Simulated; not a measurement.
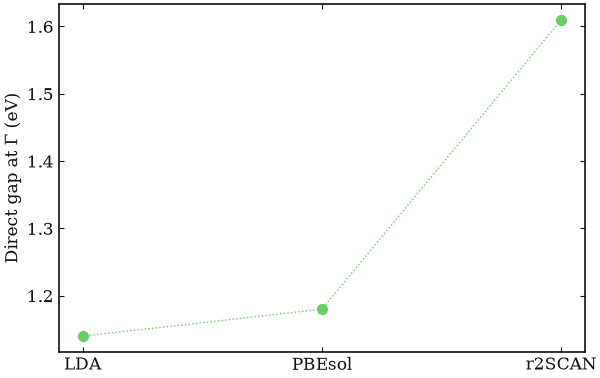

Direct gap at Γ, by several methods on one cell of ZrS$_{3}$, space group P2_1/m (No. 11), 8 atoms in the cell, volume scaled by a factor 1.04; a = 5.25 Å, b = 3.70 Å, c = 9.32 Å, α = 90.00°, β = 97.42°, γ = 90.00°. All runs are without spin-orbit coupling and carry no moments. The cell is at −7 GPa in LDA. The smallest gap is indirect or lies off these points.

Q: How do the methods rank at Γ?

A: From low to high: LDA 1.14, PBEsol 1.18, r2SCAN 1.61 eV.

| method | program | Γ (eV) |
| --- | --- | --- |
| LDA | unnamed code | 1.14 |
| PBEsol | unnamed code | 1.18 |
| r2SCAN | unnamed code | 1.61 |

Settings. LDA: built-in PAW, 5×7×3 k mesh, 420 eV cutoff, Fermi-Dirac smearing of 0.05 eV. PBEsol: built-in PAW, 5×7×3 k mesh, 420 eV cutoff, Fermi-Dirac smearing of 0.05 eV. r2SCAN: built-in PAW, 5×7×3 k mesh, 500 eV cutoff, Fermi-Dirac smearing of 0.05 eV.

The PAW data sets were made with another functional. LDA, GGA and most meta-GGA functionals understate gaps. The cell comes from a database of computed structures, and whether it is the stable form of this composition wasn't checked. PBEsol: this functional lacks dispersion, which binds the layers, so the pressure across them comes out too large. Over all k points computed the smallest gap is 1.05 eV in LDA, 1.11 eV in PBEsol and 1.55 eV in r2SCAN, and a mesh with an odd division can miss a smaller one.

Wall-clock times with 8 atoms in the input: PBEsol single point, 2.3 s on 4 threads of Intel Xeon 6975P-C (Granite Rapids); LDA single point, 3.5 s on 4 threads of Intel Xeon Platinum 8488C (Sapphire Rapids); r2SCAN single point, 14 s on 4 threads of Arm Neoverse V1. The times give a sense of scale, and aren't a controlled comparison. The hosts were shared, and the program was a development build.
